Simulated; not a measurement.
# A series of single points on ZnS

System: ZnS (P6₃mc, 12 atoms in the cell).
Method: Kohn-Sham DFT of a periodic cell, r2SCAN with D3(BJ), built-in PAW, no spin polarisation.

The 6 runs differ only in the geometry, by an even scaling of the cell at fixed fractional positions. The structure derives from an entry of the Crystallography Open Database.

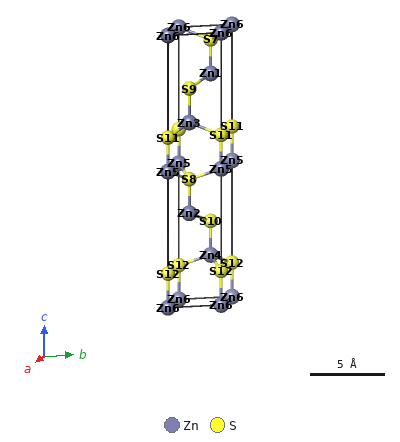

Figure 1. The structure of run 4 (ball-and-stick view of the cell of the calculation, seen slightly off an axis; atoms are numbered from 1 in the order of the input).

**Input of run 4**
```yaml
crystal:
  lattice:
    - [3.812, 0.0, 0.0]
    - [-1.906, 3.3012888392, 0.0]
    - [0.0, 0.0, 18.68999]
  atoms:
    - { symbol: Zn, position: [0.3333333333, 0.6666666667, 0.83333] }
    - { symbol: Zn, position: [0.6666666667, 0.3333333333, 0.33333] }
    - { symbol: Zn, position: [0.6666666667, 0.3333333333, 0.66667] }
    - { symbol: Zn, position: [0.3333333333, 0.6666666667, 0.16667] }
    - { symbol: Zn, position: [0.0, 0.0, 0.5] }
    - { symbol: Zn, position: [0.0, 0.0, 0.0] }
    - { symbol: S, position: [0.3333333333, 0.6666666667, 0.95833] }
    - { symbol: S, position: [0.6666666667, 0.3333333333, 0.45833] }
    - { symbol: S, position: [0.6666666667, 0.3333333333, 0.79167] }
    - { symbol: S, position: [0.3333333333, 0.6666666667, 0.29167] }
    - { symbol: S, position: [0.0, 0.0, 0.625] }
    - { symbol: S, position: [0.0, 0.0, 0.125] }
hamiltonian:
  xc: r2scan
  pseudopotentials: { kind: paw }
  dispersion: d3bj
kpoints:
  mp_grid: { grid: [8, 8, 2] }
scf:
  occupations: { method: fermi_dirac, width: 0.05 }
output:
  forces: true
  stress: true
  eigenvalues: true
```

Command:
```bash
dft run input.yaml --threads 2 --pin off --max-ram 5120MiB --backend cpu --events-out ev --progress --plain --runs-dir out
```

Lattice vectors (Å) and fractional positions of run 4:
```
   3.812000    0.000000    0.000000
  -1.906000    3.301289    0.000000
   0.000000    0.000000   18.689990
Zn  0.333333  0.666667  0.833330
Zn  0.666667  0.333333  0.333330
Zn  0.666667  0.333333  0.666670
Zn  0.333333  0.666667  0.166670
Zn  0.000000  0.000000  0.500000
Zn  0.000000  0.000000  0.000000
S   0.333333  0.666667  0.958330
S   0.666667  0.333333  0.458330
S   0.666667  0.333333  0.791670
S   0.333333  0.666667  0.291670
S   0.000000  0.000000  0.625000
S   0.000000  0.000000  0.125000
```

Run 3 differs from it as follows:
```diff
-    - [3.812, 0.0, 0.0]
-    - [-1.906, 3.3012888392, 0.0]
-    - [0.0, 0.0, 18.68999]
+    - [3.7864153365, 0.0, 0.0]
+    - [-1.8932076683, 3.2791318707, 0.0]
+    - [0.0, 0.0, 18.5645500459]
```

**Results, with one run withheld**

| run | volume per atom (Å³) | free energy per atom, from the lowest run given (meV) | pressure (GPa) | gap on the mesh (eV) |
| --- | --- | --- | --- | --- |
| 1 | 18.424 | 8.91 | 4.04 | 3.02 |
| 2 | 18.816 | 1.49 | 2.06 | 2.92 |
| 3 | 19.208 | ? | ? | ? |
| 4 | 19.600 | 0.00 | −1.32 | 2.72 |
| 5 | 19.992 | 5.02 | −2.76 | 2.63 |
| 6 | 20.776 | 24.69 | −5.20 | 2.46 |

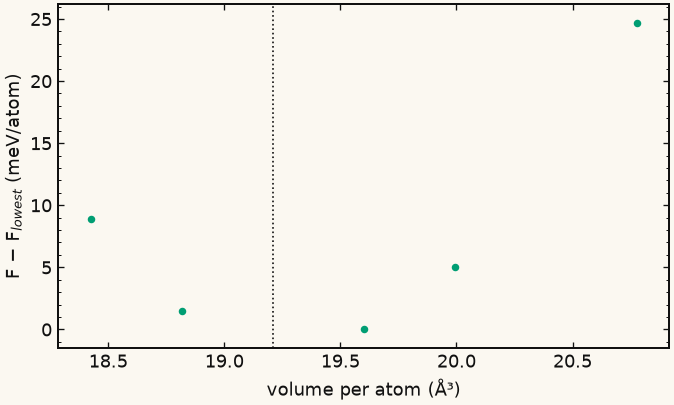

Figure 2. Free energy per atom of the runs given; the dotted line marks run 3.

Fit the runs given and predict run 3.

A cubic polynomial in V^(−2/3) (the Birch–Murnaghan form), fitted to the 5 runs given, misses them by under 0.01 meV per atom. With x = V^(−2/3) − 0.13807 Å⁻², it reads F = −0.75298 − 1188.9 x + 5.6707e+05 x² + 7.4761e+05 x³ (meV per atom). At run 3 it gives −1.32 meV per atom, and the run itself gives −1.32. The slope of the fit gives a pressure −dF/dV of 0.27 GPa there, and the run prints 0.27 GPa. The fit has its minimum at 19.272 Å³ per atom, where V d²F/dV² gives 81.4 GPa. Cell shape and fractional positions are held, so this is the stiffness under even scaling; the relaxed bulk modulus wasn't computed. The gap on the mesh goes, without turning, from 3.02 eV in run 1 to 2.46 eV in run 6; run 3 has 2.82 eV. These are gaps of this functional on this mesh, which can miss the band edges; they aren't the measured gap.

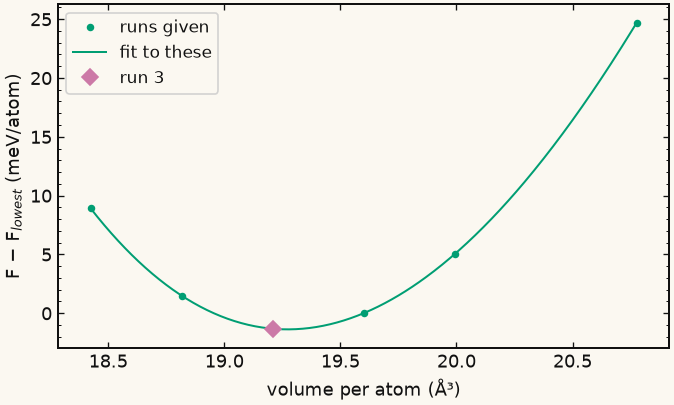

Figure 3. The fit and the withheld run.

**Output, shortened to warnings, some set-up lines, iterations and results (run 3)**
```
Warning: the engine holds no damping parameters fitted to this dispersion correction and functional, so the run takes those fitted to r2scan beside the three-body term, which d3bj leaves out (hamiltonian.dispersion, under Limitations)
Basis set: ecut = 500 eV, 5767 PW (Γ), exchange–correlation on 120×120×576 points (64 copies of the dense FFT grid, shifted against one another)
Symmetry: 12 space group operations
k-points: 20 of 128
Initial density: superposition of atomic densities (neutral atoms: chi_scale 0, normalization atom), corrected by the library's trained network
[...]
SCF iter   1: F=—  HF=-25402.483389 eV  |F-HF|=—  |Δ(HF+E_count)|=         —  Δρ=1.56e-2  dr2=2.81e-1  dr2_τ=4.26e-2  ethr=1.77e-3  ⟨swp⟩=10.8  Hψ=6749  notcnv=0  defer=2
SCF iter   2: F=—  HF=-25402.486655 eV  |F-HF|=—  |Δ(HF+E_count)|=   3.27e-3  Δρ=2.38e-3  dr2=7.80e-3  dr2_τ=1.62e-3  ethr=2.60e-4  ⟨swp⟩=3.0  Hψ=2697  notcnv=0  defer=95
SCF iter   3: F=—  HF=-25402.476757 eV  |F-HF|=—  |Δ(HF+E_count)|=   9.90e-3  Δρ=3.28e-3  dr2=1.16e-2  dr2_τ=8.87e-5  ethr=7.22e-6  ⟨swp⟩=2.0  Hψ=2328  notcnv=0  defer=35
SCF iter   4: F=—  HF=-25402.475805 eV  |F-HF|=—  |Δ(HF+E_count)|=   9.52e-4  Δρ=6.68e-4  dr2=5.67e-4  dr2_τ=2.35e-5  ethr=7.22e-6  ⟨swp⟩=2.0  Hψ=2192  notcnv=0  defer=35
SCF iter   5: F=—  HF=-25402.475880 eV  |F-HF|=—  |Δ(HF+E_count)|=   7.49e-5  Δρ=1.57e-4  dr2=4.71e-5  dr2_τ=1.38e-6  ethr=5.25e-7  ⟨swp⟩=2.1  Hψ=2305  notcnv=0  defer=35
SCF iter   6: F=—  HF=-25402.475989 eV  |F-HF|=—  |Δ(HF+E_count)|=   1.09e-4  Δρ=4.69e-5  dr2=3.63e-6  dr2_τ=1.58e-8  ethr=4.36e-8  ⟨swp⟩=2.0  Hψ=2305  notcnv=0  defer=35
SCF iter   7: F=—  HF=-25402.475991 eV  |F-HF|=—  |Δ(HF+E_count)|=   1.24e-6  Δρ=2.14e-5  dr2=6.61e-7  dr2_τ=6.53e-9  ethr=3.36e-9  ⟨swp⟩=2.0  Hψ=2185  notcnv=0  defer=35
SCF iter   8: F=—  HF=-25402.475990 eV  |F-HF|=—  |Δ(HF+E_count)|=   3.79e-7  Δρ=7.37e-6  dr2=1.01e-7  dr2_τ=1.73e-9  ethr=6.12e-10  ⟨swp⟩=2.0  Hψ=2185  notcnv=0  defer=35
SCF iter   9: F=-25402.475990 eV  HF=-25402.475990 eV  |F-HF|=2.04e-9  |Δ(HF+E_count)|=   2.32e-8  Δρ=1.21e-6  dr2=5.14e-9  dr2_τ=1.31e-10  ethr=9.26e-11  ⟨swp⟩=9.2  Hψ=5014  …
SCF 1 converged in 9 iterations: F = -25402.475990 eV  dr2 = 5.14e-9
SCF converged after 9 iterations
Free energy (F): -25402.475990 eV
Harris-Foulkes:  -25402.475990 eV  (|F-HF|=2.04e-9)
Internal energy: -25402.475990 eV  (E = F + TS)
E sigma→0 (E₀):  -25402.475990 eV
Fermi energy:    7.312918 eV
--- Per-component energies (eV) ---
  E_band       = 12.690039
  E_kinetic    = 1428.498150
  E_local      = -12181.154543  (includes V_loc(G=0)·N_el)
  E_nonlocal   = 3878.664835
  E_hartree    = 5113.991102
  E_xc         = -1296.600704
  E_vxc        = -891.970753  (∫ρ·V_xc dr)
  E_paw        = -14758.039095  (= ΣΔE_a)
  E_vpaw       = -2493.439592  (= ΣTr[D̂ρ^β])
  E_aug_tail   = -0.000290  (compensation charges beyond the density's cutoff)
  E_vtau       = 44.109509  (kinetic-family band-sum trace: ∫τ·v_τ [+ j·A + Jᵃ·Aᵃ] dr)
  E_ewald      = -7584.277481
  E_disp       = -1.803651  (pairwise vdW)
  E_core_change = -1.754313  (= ΣΔE_core)
  E_smearing   = -0.000000  (= −TS)
  E_closure    = -0.000000  (closes the sum)
  Σ components = -25402.475990   (vs F -25402.475990, Δ=0.00e0)
--- Forces (eV/Å), atoms counted from 1 ---
  atom   1  Zn     0.00000000     0.00000000     0.00287000
  atom   2  Zn     0.00000000    -0.00000000     0.00287000
  atom   3  Zn    -0.00000000     0.00000000     0.01545121
  atom   4  Zn     0.00000000    -0.00000000     0.01545121
  atom   5  Zn    -0.00000000    -0.00000000    -0.00198655
  atom   6  Zn     0.00000000     0.00000000    -0.00198655
  atom   7  S      0.00000000     0.00000000    -0.03363648
  atom   8  S      0.00000000     0.00000000    -0.03363648
  atom   9  S     -0.00000000     0.00000000    -0.00651361
  atom  10  S      0.00000000     0.00000000    -0.00651361
  atom  11  S     -0.00000000    -0.00000000     0.02379471
  atom  12  S      0.00000000     0.00000000     0.02379471
  max |Σ_I F_I| component: 4.14e-5 eV/Å
--- Stress (GPa, compression-positive) ---
        0.252526       0.000000       0.000000
        0.000000       0.252526      -0.000000
        0.000000      -0.000000       0.319052
  P = ⅓ Tr σ = 0.2747 GPa (2.747 kbar)
```

Notes on the run: the dispersion correction has no parameters fitted for this combination and takes those fitted for r2SCAN with other terms.

Time and hardware: 6 timed runs behind this (r2SCAN+D3(BJ) single point; inputs of 12 atoms) took 23 to 27 s of wall time each (median 24 s), on 2 threads of Intel Xeon Platinum 8375C (Ice Lake). The hosts were shared, and the program was a development build.
